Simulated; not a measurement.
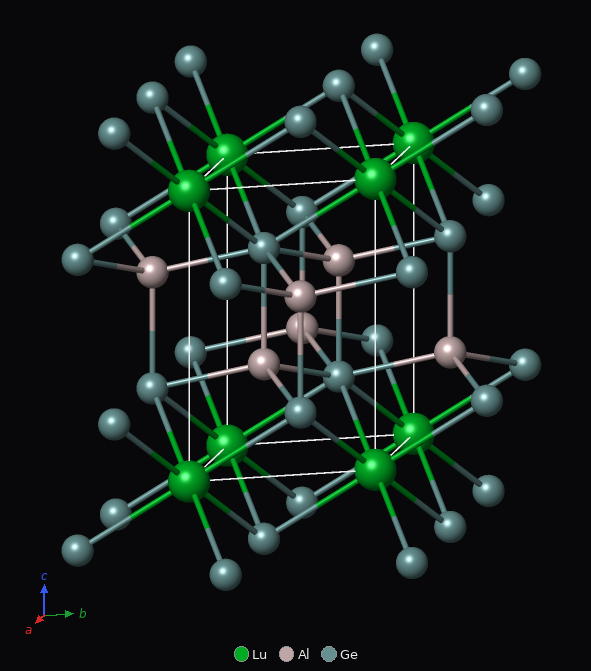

Crystal structure, ball-and-stick style, seen slightly off an axis. The edges of the conventional unit cell are marked. Atoms of adjacent cells appear where they bond to atoms in the box. Cell: a = 4.28 Å, b = 4.28 Å, c = 6.44 Å, α = 90.00°, β = 90.00°, γ = 120.00°.

The model was built from a structure as deposited in the Crystallography Open Database. Earlier steps of the study may have refined or changed the cell and positions. It was run through an electronic-structure code as a DFT input.

> Describe the arrangement of the atoms.

The stoichiometry is LuAl$_{2}$Ge$_{2}$. The lattice is primitive hexagonal and the space group P-3m1 (No. 164). Its structure type: CaAl₂Si₂ type. The cell comprises 1 formula unit: 1 Lu, 2 Al, 2 Ge. About every Lu there are six Ge in an octahedral arrangement at about 3.0 Å. The Al atoms are each bonded to four Ge in a distorted tetrahedral arrangement at about 2.6 Å. The coordination shell of Ge holds four Al and three Lu (about 2.6 Å to Al, 3.0 Å to Lu). The bonds build a three-dimensional framework.

Level of theory and settings: DFT PBE, scalar-relativistic, plane waves, PAW, a kinetic-energy cutoff of 420 eV, Brillouin-zone sampling on an 8×8×4 mesh, Gaussian smearing of 0.05 eV, no spin polarisation.

> Is it conducting or gapped at this level?

No gap: in this calculation bands cross the Fermi level.

> How charged are the atoms, by the Bader scheme?

Lu +1.49 e; Al +1.52 e; Ge -2.27 e.

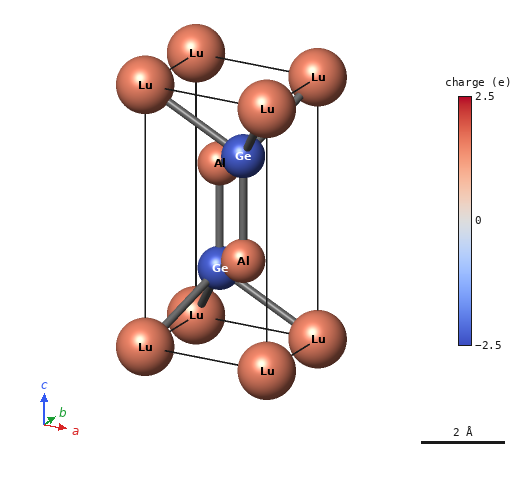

The atoms coloured by those charges. The run's cell of 5 atoms is drawn.

> Can this geometry be taken as optimised?

Yes. All forces vanish to within 0.01 eV/Å. The pressure is 0.0 GPa, close to zero.

The PBE single point behind this (5 atoms in its input) took 11 s of wall time on 4 threads of AMD EPYC 9R45 (Zen 5), with a peak memory of 0.73 GiB. Launch command: `dft run input.yaml --threads 4 --pin off --max-ram 8192MiB --backend cpu --events-out ev --progress --plain --runs-dir out`. The host was shared, so the time is rough. The program was a development build.
